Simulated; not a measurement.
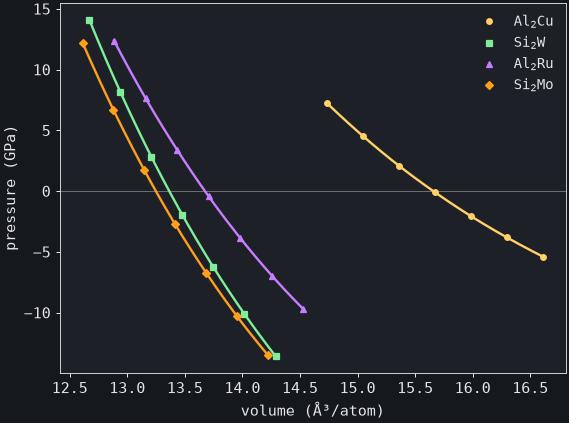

Figure. Pressure against volume, with one curve for each compound, for Al₂Cu, Al₂Ru, Si₂Mo and Si₂W (all in space group I4/mmm (No. 139)).

Settings that differ: Al2Cu: k mesh 9×9×9; Si2W: k mesh 12×12×12; Al2Ru: k mesh 12×12×12; Si2Mo: k mesh 12×12×12.

The fitted equilibrium volumes, smallest first, are Si₂Mo 13.248, Si₂W 13.364, Al₂Ru 13.674, Al₂Cu 15.657 Å³/atom. The fitted bulk moduli, smallest first, are Al₂Cu 104.2, Al₂Ru 182.9, Si₂Mo 222.7, Si₂W 235.4 GPa. For Al₂Cu, the pressure falls from 7.27 GPa at volume 14.73 Å³/atom to −5.40 GPa at 16.61 Å³/atom, and changes sign near 15.66 Å³/atom. For Si₂W, the pressure falls from 14.11 GPa at volume 12.67 Å³/atom to −13.58 GPa at 14.29 Å³/atom, and changes sign near 13.37 Å³/atom. For Al₂Ru, the pressure falls from 12.39 GPa at volume 12.88 Å³/atom to −9.71 GPa at 14.53 Å³/atom, and changes sign near 13.68 Å³/atom.

How it was computed, with an electronic-structure code: plane-wave DFT, no spin polarisation; energies at scaled volumes of the given cell, shape and fractions fixed, counted from the fit's minimum, third-order Birch-Murnaghan fit. Level: PBEsol.

occupations Fermi–Dirac; smearing width 0.05 eV; potentials built-in PAW; wave cutoff 420 eV; density cutoff 1680 eV.

Limits of the calculation: the atomic fractions, and in a volume scan the shape, are frozen while scaling, which makes layered, chain and framework solids too stiff.

Time and hardware: 4 timed runs behind this (PBEsol equation of state; inputs of 3 atoms) needed 19 to 32 s of wall time each, on 1 to 2 threads of various AMD EPYC and Intel Xeon processors. The hosts were shared, so the times are rough. The program was a development build.
